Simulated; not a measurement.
# Geometry relaxation, with input and output: AlPt

- system: AlPt (Pm-3m, 2 atoms in the cell)
- method: DFT PBE, scalar-relativistic, plane waves, PAW, no spin polarisation

The structure derives from a Materials Project entry. Figures and captions count atoms from 1; the log counts them from 0 in places.

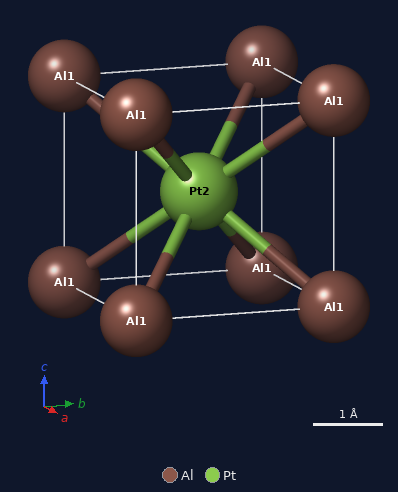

Fig. 1: The structure as given in the input (ball-and-stick view of the cell of the calculation, seen slightly off an axis; atoms are numbered from 1 in the order of the input).

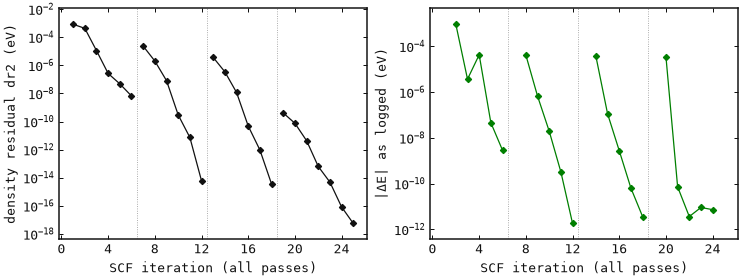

Fig. 2: Convergence of the self-consistent field: density residual dr2 and size of the energy change against the SCF iteration. The dotted lines part the SCF passes of the relaxation: geometry steps, rejected trials and re-solves on a re-selected basis. The passes take 6, 6, 6 and 7 iterations.

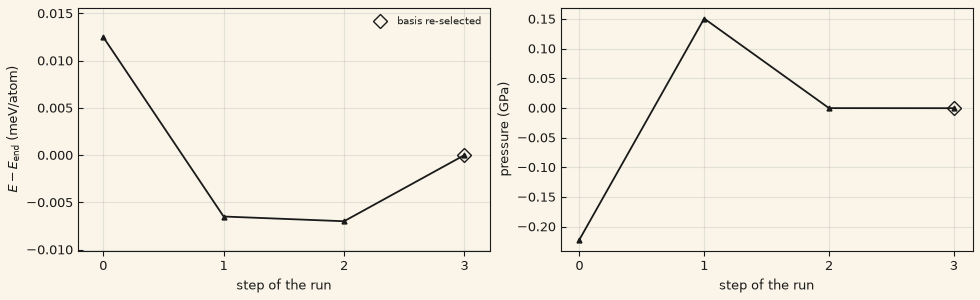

Fig. 3: Progress of the relaxation, step by step (the first geometry is step 0 here and step 1 in the log). Over 2 geometry steps the energy falls by next to nothing (0.0 meV per atom). All forces vanish by symmetry, so only the cell relaxes. The pressure goes from −0.22 to 0.00 GPa. No atom moves by more than 0.005 Å relative to the cell. The volume changes by −0.1 %, with a = b = c 3.092 → 3.090 Å (0.0 %). The space group stays Pm-3m (No. 221). A last SCF at the same geometry on a re-selected plane-wave basis shifts the energy by +0.0 meV per atom.

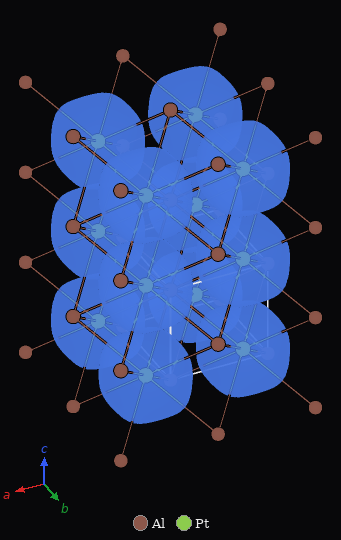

Fig. 4: Isosurface of the valence charge density (pseudo) at 0.3 e/Å³ (blue), seen at an oblique angle. Sticks mark near contacts. The outline is the cell set on symmetry axes. At this value the density breaks into separate islands; it holds about 80 % of the electrons treated as valence (semicore included). It is pinched off along the Al–Pt (2.68 Å) contacts. On the grid the lowest density along these lines, outside the cores, is 0.24 e/Å³ (Al–Pt, 2.68 Å). In a PAW calculation such maps are meaningful between the atoms, not at the nuclei.

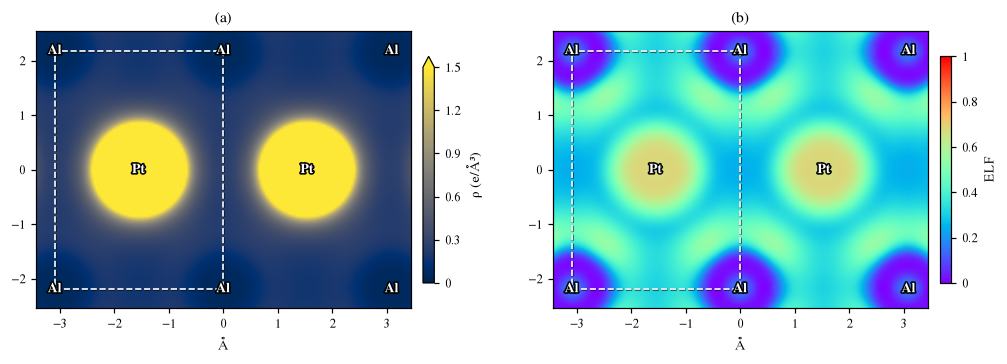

Fig. 5: (a) valence pseudo-density; (b) electron localisation function on the (11̄0) plane of the conventional cell. The section cuts through Al and Pt sites. Al–Pt (2.68 Å): the density is about 0.34 e/Å³ at the midpoint; the ELF is about 0.45 at the midpoint (no shared electron pair). Away from the nuclei the density in this plane falls to 0.17 e/Å³ at its lowest. The strong features right at Pt lie inside the PAW spheres (semicore, d or f shells) and say nothing about bonding.

The input that produced these results follows, with the program's output.

The input:
```yaml
crystal:
  lattice:
    - [3.091546, 0.0, 0.0]
    - [0.0, 3.091546, 0.0]
    - [0.0, 0.0, 3.091546]
  atoms:
    - { symbol: Al, position: [0.0, 0.0, 0.0] }
    - { symbol: Pt, position: [0.5, 0.5, 0.5] }
basis:
  ecutwfc: 420
kpoints:
  mp_grid: { grid: [14, 14, 14] }
hamiltonian:
  xc: pbe
scf:
  occupations: { method: gaussian, width: 0.1 }
output:
  forces: true
  stress: true
  eigenvalues: true
  write_density: true
  write_potential: true
  elf: true
  volumetric_format: npy
relax:
  adjacent_minimum: "off"
  f_tol: 0.005
  max_steps: 80
  cell: { stress_tol: 0.05 }
```

Launched with:
```bash
dft run input.yaml --threads 1 --pin off --max-ram 2560MiB --backend cpu --events-out ev --progress --plain --runs-dir out
```

The program's output:
```
Engine: dft, x86_64-unknown-linux-gnu
Pseudopotentials: kind: paw
Pseudopotential: Al, paw, valence charge 3, recommended cutoff 420 eV (normal), Al.paw
Pseudopotential: Pt, paw, valence charge 18, recommended cutoff 420 eV (normal), Pt.paw
Functional definition: PBE
  parameter kappa = 0.804
  parameter beta = 0.06672455060314922
  exchange = pbe_x(kappa = kappa, mu = beta*pi^2/3)
  correlation = pbe_c(beta = beta)
Crystal: 2 atoms, lattice volume = 29.548 Å³
Basis set: ecut = 420 eV, 587 PW (Γ), exchange–correlation on 48×48×48 points (8 copies of the dense FFT grid, shifted against one another)
Bands: 15, of which v1, the nominal top of the filled ones, is band 11 counted from 1 (10 counted from 0)
Symmetry: 48 space group operations
Space group: Pm-3m (ITA 221), of the structure as read, at distance tolerance 3.1e-5 Å
k-points: 120 of 2744
Non-local potential: Al, projectors of the file, l = 0: 2, l = 1: 2, l = 2: 1
Non-local potential: Pt, projectors of the file, l = 0: 3, l = 1: 2, l = 2: 2, l = 3: 1
PAW form: soft (Blöchl's): semilocal exchange-correlation on the pseudo side does not see the compensation charge
PAW one-centre angular grid: Al, 110 points (default); XC on 64 Gauss nodes
PAW one-centre angular grid: Pt, 590 points (default); XC on 64 Gauss nodes
Initial density: superposition of atomic densities (neutral atoms: chi_scale 0, normalization atom), corrected by the library's trained network
Initial wavefunctions: pseudopotential atomic-orbital guess
Functional: x = pbe(κ = 0.804, μ = 0.2195149727645171), c = pbe(β = 0.06672455060314922)
SCF iter   1: F=—  HF=-13062.356354 eV  |F-HF|=—  |Δ(HF+E_count)|=         —  Δρ=1.75e-3  dr2=8.39e-4  ethr=1.77e-3  ⟨swp⟩=5.1  Hψ=8703  notcnv=0
preconditioner: auto → none  [metal: Δε(μ)=0.080 eV  Ē_g=10.250 eV  σ=0.100 eV  W_gap=0.43  n_scr=6 (ndim 8)  ℏωp=24.6 eV  f_vac=0.000  D(μ)=0.80/eV (n_scr^D=6)  sad-step TF]
SCF iter   2: F=—  HF=-13062.357281 eV  |F-HF|=—  |Δ(HF+E_count)|=   9.27e-4  Δρ=1.12e-3  dr2=4.32e-4  ethr=4.00e-6  ⟨swp⟩=2.0  Hψ=3453  notcnv=0
SCF iter   3: F=—  HF=-13062.357285 eV  |F-HF|=—  |Δ(HF+E_count)|=   3.70e-6  Δρ=1.78e-4  dr2=1.12e-5  ethr=2.06e-6  ⟨swp⟩=2.3  Hψ=2409  notcnv=0
SCF iter   4: F=—  HF=-13062.357242 eV  |F-HF|=—  |Δ(HF+E_count)|=   4.30e-5  Δρ=3.73e-5  dr2=2.65e-7  ethr=5.33e-8  ⟨swp⟩=2.4  Hψ=2498  notcnv=0
iter 5 did not close the SCF: its close was put off for the readings that it lacked (scf_convergence_deferred on its scf_iter line)
SCF iter   5: F=-13062.357242 eV  HF=-13062.357242 eV  |F-HF|=3.14e-8  |Δ(HF+E_count)|=   4.61e-8  Δρ=1.50e-5  dr2=4.82e-8  ethr=1.26e-9  ⟨swp⟩=2.0  Hψ=2927  notcnv=0
SCF iter   6: F=-13062.357242 eV  HF=-13062.357242 eV  |F-HF|=3.90e-9  |Δ(HF+E_count)|=   2.88e-9  Δρ=5.69e-6  dr2=6.62e-9  ethr=2.30e-10  ⟨swp⟩=5.8  Hψ=9346  notcnv=0
SCF 1 converged in 6 iterations: F = -13062.357242 eV  dr2 = 6.62e-9
  greatest PAW one-centre occupation: 1.000 electrons in one spin orbital (limit 2), on the Pt atom at site 1 (counted from 0), in its partial waves of l = 0
relax step   1: F+E_penalty+E_count = -13062.35724167 eV  Δ(F+E_penalty+E_count) = +0.000e0 eV  max|allowed force component| = 2.682e-29 eV/Å  Δτ_max = 0.0000 Å  P = -0.222 GPa  Ω = 29.548 Å³  (6 SCF iters, dr2 threshold 1.00e-7 eV, accepted)
Crystal: 2 atoms, lattice volume = 29.488 Å³
Initial density: handed on by an earlier stage of this run
Initial wavefunctions: those handed on with the density
iter 1 solved again at ethr=1.01e-7 eV; its pass at ethr=3.10e-3 eV (dr2=2.13e-5 eV) is discarded
SCF iter   1: F=—  HF=-13062.357322 eV  |F-HF|=—  |Δ(HF+E_count)|=         —  Δρ=2.31e-4  dr2=2.35e-5  ethr=1.01e-7  ⟨swp⟩=2.0  Hψ=10583  notcnv=0
preconditioner: auto → none  [metal: Δε(μ)=0.072 eV  Ē_g=10.256 eV  σ=0.100 eV  W_gap=0.38  n_scr=6 (ndim 8)  ℏωp=24.7 eV  f_vac=0.000  D(μ)=0.81/eV (n_scr^D=6)]
SCF iter   2: F=—  HF=-13062.357281 eV  |F-HF|=—  |Δ(HF+E_count)|=   4.16e-5  Δρ=8.09e-5  dr2=2.03e-6  ethr=1.01e-7  ⟨swp⟩=2.2  Hψ=2411  notcnv=0
iter 3 did not close the SCF: its close was put off for the readings that it lacked (scf_convergence_deferred on its scf_iter line)
SCF iter   3: F=-13062.357280 eV  HF=-13062.357280 eV  |F-HF|=5.97e-8  |Δ(HF+E_count)|=   6.71e-7  Δρ=1.60e-5  dr2=8.19e-8  ethr=9.67e-9  ⟨swp⟩=1.8  Hψ=2260  notcnv=0
iter 4 did not close the SCF: its close was put off for the readings that it lacked (scf_convergence_deferred on its scf_iter line)
SCF iter   4: F=-13062.357280 eV  HF=-13062.357280 eV  |F-HF|=2.64e-10  |Δ(HF+E_count)|=   1.96e-8  Δρ=1.85e-6  dr2=2.97e-10  ethr=3.90e-10  ⟨swp⟩=2.4  Hψ=2477  notcnv=0
iter 5 did not close the SCF: its close was put off for the readings that it lacked (scf_convergence_deferred on its scf_iter line)
SCF iter   5: F=-13062.357280 eV  HF=-13062.357280 eV  |F-HF|=1.82e-12  |Δ(HF+E_count)|=  3.24e-10  Δρ=1.98e-7  dr2=7.43e-12  ethr=1.41e-12  ⟨swp⟩=2.5  Hψ=3122  notcnv=0
SCF iter   6: F=-13062.357280 eV  HF=-13062.357280 eV  |F-HF|=0.00e0  |Δ(HF+E_count)|=  1.82e-12  Δρ=6.75e-9  dr2=6.06e-15  ethr=1.00e-12  ⟨swp⟩=3.4  Hψ=6716  notcnv=0
SCF 2 converged in 6 iterations: F = -13062.357280 eV  dr2 = 6.06e-15
relax step   2: F+E_penalty+E_count = -13062.35728005 eV  Δ(F+E_penalty+E_count) = -3.838e-5 eV  max|allowed force component| = 2.013e-30 eV/Å  Δτ_max = 0.0000 Å  P = +0.151 GPa  Ω = 29.488 Å³  energy of the carried Pulay correction = +2.487e-5 eV  (6 SCF iters, dr2 threshold 1.23e-7 eV, accepted)
Crystal: 2 atoms, lattice volume = 29.512 Å³
iter 1 solved again at ethr=1.56e-8 eV; its pass at ethr=3.10e-3 eV (dr2=3.27e-6 eV) is discarded
SCF iter   1: F=—  HF=-13062.357318 eV  |F-HF|=—  |Δ(HF+E_count)|=         —  Δρ=9.16e-5  dr2=3.67e-6  ethr=1.56e-8  ⟨swp⟩=2.0  Hψ=10585  notcnv=0
preconditioner: auto → none  [metal: Δε(μ)=0.074 eV  Ē_g=10.251 eV  σ=0.100 eV  W_gap=0.40  n_scr=6 (ndim 8)  ℏωp=24.6 eV  f_vac=0.000  D(μ)=0.81/eV (n_scr^D=6)]
SCF iter   2: F=—  HF=-13062.357281 eV  |F-HF|=—  |Δ(HF+E_count)|=   3.69e-5  Δρ=3.31e-5  dr2=3.45e-7  ethr=1.56e-8  ⟨swp⟩=2.3  Hψ=2448  notcnv=0
iter 3 did not close the SCF: its close was put off for the readings that it lacked (scf_convergence_deferred on its scf_iter line)
SCF iter   3: F=-13062.357281 eV  HF=-13062.357281 eV  |F-HF|=8.53e-9  |Δ(HF+E_count)|=   1.13e-7  Δρ=6.05e-6  dr2=1.18e-8  ethr=1.64e-9  ⟨swp⟩=1.9  Hψ=2285  notcnv=0
iter 4 did not close the SCF: its close was put off for the readings that it lacked (scf_convergence_deferred on its scf_iter line)
SCF iter   4: F=-13062.357281 eV  HF=-13062.357281 eV  |F-HF|=4.73e-11  |Δ(HF+E_count)|=   2.75e-9  Δρ=7.43e-7  dr2=4.81e-11  ethr=5.61e-11  ⟨swp⟩=2.4  Hψ=2482  notcnv=0
iter 5 did not close the SCF: its close was put off for the readings that it lacked (scf_convergence_deferred on its scf_iter line)
SCF iter   5: F=-13062.357281 eV  HF=-13062.357281 eV  |F-HF|=5.46e-12  |Δ(HF+E_count)|=  6.37e-11  Δρ=6.43e-8  dr2=9.53e-13  ethr=1.00e-12  ⟨swp⟩=1.3  Hψ=1981  notcnv=0
SCF iter   6: F=-13062.357281 eV  HF=-13062.357281 eV  |F-HF|=5.46e-12  |Δ(HF+E_count)|=  3.64e-12  Δρ=6.68e-9  dr2=3.58e-15  ethr=1.00e-12  ⟨swp⟩=3.0  Hψ=6575  notcnv=0
SCF 3 converged in 6 iterations: F = -13062.357281 eV  dr2 = 3.58e-15
relax step   3: F+E_penalty+E_count = -13062.35728131 eV  Δ(F+E_penalty+E_count) = -1.255e-6 eV  max|allowed force component| = 3.123e-30 eV/Å  Δτ_max = 0.0000 Å  P = -0.000 GPa  Ω = 29.512 Å³  energy of the carried Pulay correction = +1.483e-5 eV  (6 SCF iters, accepted)
Initial wavefunctions: pseudopotential atomic-orbital guess (no wavefunctions were taken with the density)
iter 1 solved again at ethr=3.71e-9 eV; its pass at ethr=3.10e-3 eV (dr2=7.78e-7 eV) is discarded
SCF iter   1: F=—  HF=-13062.357303 eV  |F-HF|=—  |Δ(HF+E_count)|=         —  Δρ=2.81e-6  dr2=4.11e-10  ethr=3.71e-9  ⟨swp⟩=3.8  Hψ=14345  notcnv=0
preconditioner: auto → none  [metal: Δε(μ)=0.074 eV  Ē_g=10.250 eV  σ=0.100 eV  W_gap=0.40  n_scr=6 (ndim 8)  ℏωp=24.6 eV  f_vac=0.000  D(μ)=0.81/eV (n_scr^D=6)]
SCF iter   2: F=—  HF=-13062.357267 eV  |F-HF|=—  |Δ(HF+E_count)|=   3.57e-5  Δρ=1.29e-6  dr2=7.55e-11  ethr=1.96e-12  ⟨swp⟩=2.1  Hψ=3096  notcnv=0
iter 3 did not close the SCF: its close was put off for the readings that it lacked (scf_convergence_deferred on its scf_iter line)
SCF iter   3: F=-13062.357267 eV  HF=-13062.357267 eV  |F-HF|=3.64e-12  |Δ(HF+E_count)|=  7.28e-11  Δρ=3.32e-7  dr2=4.36e-12  ethr=1.00e-12  ⟨swp⟩=1.0  Hψ=1800  notcnv=0
iter 4 did not close the SCF: its close was put off for the readings that it lacked (scf_convergence_deferred on its scf_iter line)
SCF iter   4: F=-13062.357267 eV  HF=-13062.357267 eV  |F-HF|=3.64e-12  |Δ(HF+E_count)|=  3.64e-12  Δρ=3.06e-8  dr2=6.40e-14  ethr=1.00e-12  ⟨swp⟩=1.0  Hψ=1800  notcnv=0
iter 5 did not close the SCF: its close was put off for the readings that it lacked (scf_convergence_deferred on its scf_iter line)
SCF iter   5: F=-13062.357267 eV  HF=-13062.357267 eV  |F-HF|=7.28e-12  |Δ(HF+E_count)|=  9.09e-12  Δρ=4.67e-9  dr2=4.85e-15  ethr=1.00e-12  ⟨swp⟩=1.0  Hψ=1800  notcnv=0
iter 6 did not close the SCF: its close was put off for the readings that it lacked (scf_convergence_deferred on its scf_iter line)
SCF iter   6: F=-13062.357267 eV  HF=-13062.357267 eV  |F-HF|=1.82e-12  |Δ(HF+E_count)|=  7.28e-12  Δρ=8.45e-10  dr2=8.37e-17  ethr=1.00e-12  ⟨swp⟩=1.0  Hψ=1800  notcnv=0
SCF iter   7: F=-13062.357267 eV  HF=-13062.357267 eV  |F-HF|=3.64e-12  |Δ(HF+E_count)|=    0.00e0  Δρ=1.69e-10  dr2=5.61e-18  ethr=1.00e-12  ⟨swp⟩=1.2  Hψ=4102  notcnv=0
SCF 4 converged in 7 iterations: F = -13062.357267 eV  dr2 = 5.61e-18
relax step   4: F+E_penalty+E_count = -13062.35726680 eV  Δ(F+E_penalty+E_count) = +1.451e-5 eV  max|allowed force component| = 1.561e-30 eV/Å  Δτ_max = 0.0000 Å  P = -0.000 GPa  Ω = 29.512 Å³  stress off target by 4.98e-4 GPa  SCF on the basis re-selected at this cell (its energy is not comparable with the rows above)  (7 SCF iters)
basis re-selected at this cell: Δ(F+E_penalty+E_count) = +1.451e-5 eV, ΔP = -0.000 GPa vs the last step (what re-selecting the basis moved, of the pressure what is left beyond the Pulay correction that the steps carried, after the strain that the cell walked since its last selection, with what the two solves' SCF thresholds leave and, on support functions, any second-order correction that the steps lacked; it is no measure of the basis error at this ecutwfc). This SCF's stress stands 4.98e-4 GPa from its target on what of the cell is left free (relax.cell.stress_tol is 5.00e-2 GPa) and its largest allowed force component is 1.56e-30 eV/Å (relax.f_tol is 5.00e-3 eV/Å): within both
SCF converged after 7 iterations
Free energy (F): -13062.357267 eV
Harris-Foulkes:  -13062.357267 eV  (|F-HF|=3.64e-12)
Internal energy: -13062.353218 eV  (E = F + TS)
E sigma→0 (E₀):  -13062.355243 eV
Entropy (-TS):   -0.004048 eV (-2.024 meV/atom)
Fermi energy:    16.945587 eV
--- Per-component energies (eV) ---
  E_band       = -218.895151
  E_kinetic    = 664.575975
  E_local      = -2150.183818  (includes V_loc(G=0)·N_el)
  E_nonlocal   = 208.620462
  E_hartree    = 842.629217
  E_xc         = -303.446041
  E_vxc        = -334.409661  (∫ρ·V_xc dr)
  E_paw        = -9921.513142  (= ΣΔE_a)
  E_vpaw       = -292.756742  (= ΣTr[D̂ρ^β])
  E_aug_tail   = 0.000200  (compensation charges beyond the density's cutoff)
  E_ewald      = -2403.036071
  E_smearing   = -0.004048  (= −TS)
  E_closure    = 0.000000  (closes the sum)
  Σ components = -13062.357267   (vs F -13062.357267, Δ=0.00e0)
--- Forces (eV/Å), atoms counted from 1 ---
  atom   1  Al     0.00000000    -0.00000000     0.00000000
  atom   2  Pt    -0.00000000     0.00000000     0.00000000
  max |Σ_I F_I| component: 3.19e-30 eV/Å
--- Stress (GPa, compression-positive) ---
       -0.000498       0.000000       0.000000
        0.000000      -0.000498       0.000000
        0.000000      -0.000000      -0.000498
  P = ⅓ Tr σ = -0.0005 GPa (-0.005 kbar)
--- Band table (eV; the first three rows and the last of 120) ---
  k-point 0: bands = ["-81.9067", "-36.1299", "-36.1299", "-36.1299", "5.4002", "11.3641", "11.3641", "14.3235", "14.3235", "14.3235", "20.8170", "20.8170", "20.8170", "25.9411", "25.9411"]
  k-point 1: bands = ["-81.9066", "-36.1337", "-36.1296", "-36.1296", "5.4939", "11.3904", "11.3983", "14.2311", "14.2311", "14.3329", "20.2420", "20.9878", "20.9878", "25.7649", "26.1709"]
  k-point 2: bands = ["-81.9063", "-36.1443", "-36.1287", "-36.1287", "5.7712", "11.4653", "11.4788", "13.9901", "13.9901", "14.3595", "19.0570", "21.4639", "21.4639", "25.2993", "26.3495"]
  k-point 119: bands = ["-81.9003", "-36.1916", "-36.1916", "-36.1916", "10.5333", "10.5333", "10.5333", "15.6200", "15.6200", "17.5479", "18.7549", "18.7549", "18.7549", "21.7872", "22.9471"]
--- Relaxed structure (3 steps of the walk, 3 accepted, 1 SCFs on fresh bases) ---
  F+E_penalty+E_count = -13062.35726680 eV   max|allowed force component| = 1.561e-30 eV/Å   (the final SCF, on the basis selected at the relaxed cell)
  cell:  # Å, volume = 29.5123 Å³
    - [3.0903019325329644, 1.6049416203226965e-35, 0.0]
    - [-1.6049416203226965e-35, 3.090301932532965, 8.024708101613482e-36]
    - [2.407412430484045e-35, 8.024708101613482e-36, 3.090301932532965]
  atoms:
    - { symbol: Al, position: [-1.9476353704249259e-47, 4.055772228154553e-38, 4.0557722281250426e-38] }
    - { symbol: Pt, position: [0.5, 0.5, 0.5] }
```

Trajectory as extended XYZ (Å, eV, eV/Å), 4 frames, from step=1 to step=4:
```
2
Lattice="3.0915 0.0000 0.0000 0.0000 3.0915 0.0000 0.0000 0.0000 3.0915" Properties=species:S:1:pos:R:3:forces:R:3 step=1 energy=-13062.35724 pressure_GPa=-0.22
Al    0.0000    0.0000    0.0000    0.0000   0.0000   0.0000
Pt    1.5458    1.5458    1.5458    0.0000   0.0000   0.0000
2
Lattice="3.0895 0.0000 0.0000 0.0000 3.0895 0.0000 0.0000 0.0000 3.0895" Properties=species:S:1:pos:R:3:forces:R:3 step=2 energy=-13062.35728 pressure_GPa=0.15
Al    0.0000    0.0000    0.0000    0.0000   0.0000   0.0000
Pt    1.5447    1.5447    1.5447    0.0000   0.0000   0.0000
2
Lattice="3.0903 0.0000 0.0000 0.0000 3.0903 0.0000 0.0000 0.0000 3.0903" Properties=species:S:1:pos:R:3:forces:R:3 step=3 energy=-13062.35728 pressure_GPa=-0.00
Al    0.0000    0.0000    0.0000    0.0000   0.0000   0.0000
Pt    1.5452    1.5452    1.5452    0.0000   0.0000   0.0000
2
Lattice="3.0903 0.0000 0.0000 0.0000 3.0903 0.0000 0.0000 0.0000 3.0903" Properties=species:S:1:pos:R:3:forces:R:3 step=4 energy=-13062.35727 pressure_GPa=-0.00
Al    0.0000    0.0000    0.0000    0.0000   0.0000   0.0000
Pt    1.5452    1.5452    1.5452    0.0000   0.0000   0.0000
```

Key numbers:

- outcome: converged
- space group (tolerance 0.01 Å): Pm-3m (221)
- electrons treated: 21
- free energy: −13062.3573 eV
- Fermi energy: 16.946 eV
- gap on the k-point mesh: none (metallic)
- pressure: 0.00 GPa
- final volume: 29.51 Å³
- largest force (length of the vector) at the end: under 0.001 eV/Å
- final cell: a = 3.090 Å, b = 3.090 Å, c = 3.090 Å, α = 90.00°, β = 90.00°, γ = 90.00°
- hardware: 1 thread of Intel Xeon @ 2.60GHz (Ice Lake), 24 GiB of memory available, shared host
- wall time: 10 s
- peak memory: 0.42 GiB

Spin–orbit coupling is left out, which matters for Pt.
